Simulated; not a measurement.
A series of calculations on TaN

Part 1: Relaxation

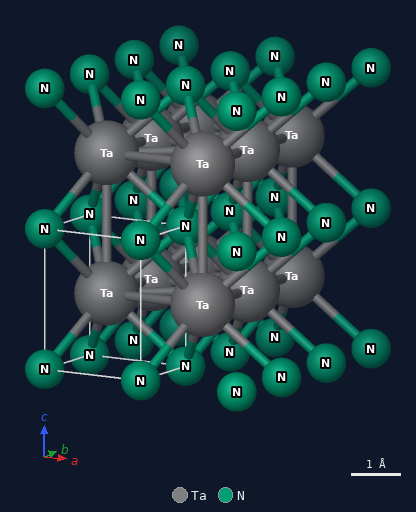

This is the input geometry for a relaxation of a crystal of TaN (set up in P-6m2). The picture is a ball-and-stick view of the cell of the calculation, repeated 2 × 3 × 2 with one cell outlined, seen slightly off an axis.

These are results of DFT PBEsol, scalar-relativistic, plane waves, PAW, not measurements.

Input file:
```yaml
crystal:
  lattice:
    - [2.9379988584, 0.0, 0.0]
    - [-1.4689994292, 2.5443816477, 0.0]
    - [0.0, 0.0, 2.883]
  atoms:
    - { symbol: Ta, position: [0.3333333333, 0.6666666667, 0.5] }
    - { symbol: "N", position: [0.0, 0.0, 0.0] }
basis:
  ecutwfc: 420
kpoints:
  mp_grid: { grid: [18, 18, 14] }
hamiltonian:
  xc: pbesol
scf:
  occupations: { method: gaussian, width: 0.1 }
output:
  forces: true
  stress: true
  eigenvalues: true
relax:
  adjacent_minimum: "off"
  f_tol: 0.005
  max_steps: 80
  cell: { stress_tol: 0.05 }
```

Command:
```bash
dft run input.yaml --threads 1 --pin off --max-ram 2560MiB --backend cpu --events-out ev --progress --plain --runs-dir out
```

What does the optimiser find from here?

No atom moves by more than 0.005 Å relative to the cell. Cell: a = b 2.938 → 2.924 Å (−0.5 %), c 2.883 → 2.871 Å (−0.4 %). Volume −1.4 %. Some distances before and after: Ta1–Ta1 2.938 → 2.924 Å, Ta1–Ta1 (another image) 2.883 → 2.871 Å, Ta1–N2 2.226 → 2.216 Å. The space group stays P-6m2 (No. 187). The energy falls by 2.3 meV per atom in 4 accepted moves (6 points after the start). All forces vanish by symmetry, so only the cell relaxes. The pressure goes from −4.87 to 0.00 GPa. The SCF was repeated twice at an unchanged geometry on a basis and grid sized afresh for the cell, which shifted the energy by 0.4 meV per atom at most.

Part 2: Relaxation

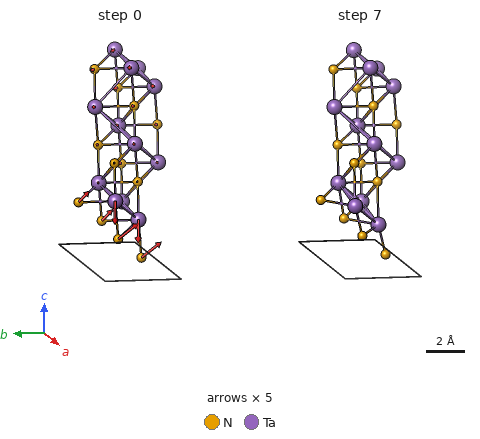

The structure of a slab of composition TaN (cut from the P-6m2 phase) before (left) and after (right) a relaxation, at one scale. The red arrows give the displacements, magnified 5 times.

Style: ball-and-stick. Shown: the 2 × 1 repeat of the cell, outlined in the plane, without the vacuum, from a free direction.

Case: (1 0 1) slab, atoms relaxed. The slab is the (1 0 1) face of TaN.

All numbers below come from DFT PBEsol, scalar-relativistic, plane waves, PAW.

The input:
```yaml
crystal:
  lattice:
    - [2.9239890447, 0.0, 0.0]
    - [-1.4619945224, 3.8279708918, 0.0]
    - [0.0, 0.0, 26.0776217344]
  atoms:
    - { symbol: "N", position: [0.7187990825, 0.437598165, 0.287602914] }
    - { symbol: Ta, position: [0.1511316513, 0.3022633026, 0.3482877957] }
    - { symbol: "N", position: [0.437598165, 0.8751963301, 0.360424772] }
    - { symbol: Ta, position: [0.8699307338, 0.7398614676, 0.4211096538] }
    - { symbol: "N", position: [0.1563972476, 0.3127944951, 0.4332466301] }
    - { symbol: Ta, position: [0.5887298163, 0.1774596327, 0.4939315118] }
    - { symbol: "N", position: [0.8751963301, 0.7503926602, 0.5060684882] }
    - { symbol: Ta, position: [0.3075288989, 0.6150577977, 0.5667533699] }
    - { symbol: "N", position: [0.5939954126, 0.1879908252, 0.5788903462] }
    - { symbol: Ta, position: [0.0263279814, 0.0526559627, 0.639575228] }
    - { symbol: "N", position: [0.3127944951, 0.6255889903, 0.6517122043] }
    - { symbol: Ta, position: [0.7451270639, 0.4902541278, 0.712397086] }
basis:
  ecutwfc: 420
kpoints:
  mp_grid: { grid: [13, 9, 1] }
hamiltonian:
  xc: pbesol
scf:
  occupations: { method: gaussian, width: 0.1 }
output:
  forces: true
  eigenvalues: true
  write_density: true
  write_potential: true
  elf: true
  volumetric_format: npy
relax:
  adjacent_minimum: "off"
  f_tol: 0.02
  max_steps: 60
efield:
  axis: 3
  dipole_correction: true
  ramp_width: 0.04
```

Command:
```bash
dft run input.yaml --threads 1 --pin off --max-ram 2560MiB --backend cpu --events-out ev --progress --plain --runs-dir out
```

Describe what moved and what it gained.

The atom that moves furthest relative to the layer's centre is N1 (0.29 Å at 59° to the normal (+c side)). Largest moves by element: N 0.29 Å, Ta 0.28 Å. The cell doesn't change. Among the contacts that change: N1–Ta2 2.216 → 1.883 Å, Ta2–N5 2.216 → 2.509 Å, Ta2–Ta4 2.924 → 3.131 Å, Ta2–N3 2.216 → 2.407 Å. Bond angles that change, for instance: Ta2–N1–Ta2 82.6° → 101.9°, Ta2–N3–Ta4 82.6° → 94.0°, Ta2–N3–Ta2 135.2° → 126.8°. Over 7 geometry steps the energy falls by 2.307 eV per cell of the calculation. Largest force component: 7.1 eV/Å at the start, 0.0018 eV/Å at the end. Cost: 20 min on 1 thread of Intel(R) Xeon(R) Processor @ 2.70GHz, with other jobs on the host, peak memory 1 GiB.

Part 3: A change

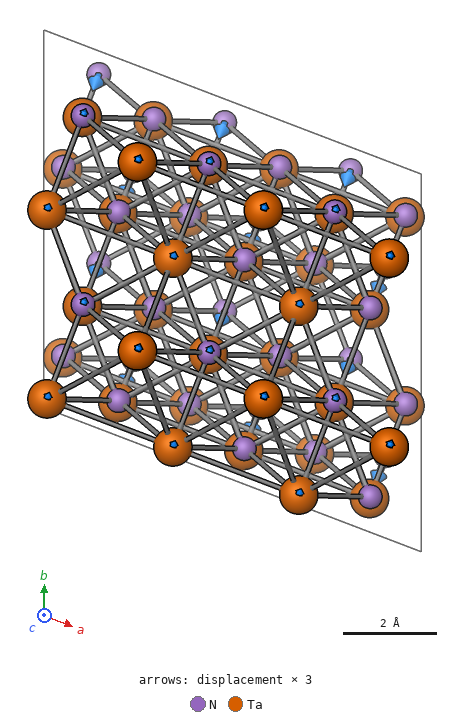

A (1 0 1) slab of TaN as cut from the relaxed bulk. The blue arrows show how the atoms are displaced, magnified 3 times. A ball-and-stick model of the 3 × 2 repeat of the cell, outlined in the plane, without the vacuum, seen along the c axis.

All numbers below come from DFT PBEsol, scalar-relativistic, plane waves, PAW. Set-up: plane-wave cutoff 420 eV; occupations gaussian; smearing width 0.1 eV; no spin polarisation. The k-mesh is chosen for each cell (13×9×18, 13×9×1).

Q: Describe the change and its computed effect.

A: The atoms of the slab are relaxed at the bulk's in-plane cell. The surface energy (mean of the two faces) falls from 6.56 to 4.90 J/m². The top spacing, between the Ta and N planes, goes from 1.58 to 1.58 Å (−0.4 %), the bottom one (N to Ta) from 1.58 to 1.16 Å (−27.0 %). The cell stays as it was. The largest move relative to the layer's centre is that of an N atom, 0.29 Å at 59° to the normal (+c side). Largest moves by element: N 0.29 Å, Ta 0.28 Å. Among the bonded contacts that change: N–Ta 2.216 → 1.883 to 2.509 Å, Ta–Ta 2.924 → 2.904 to 3.131 Å, Ta–Ta 2.871 → 2.843 to 3.053 Å.
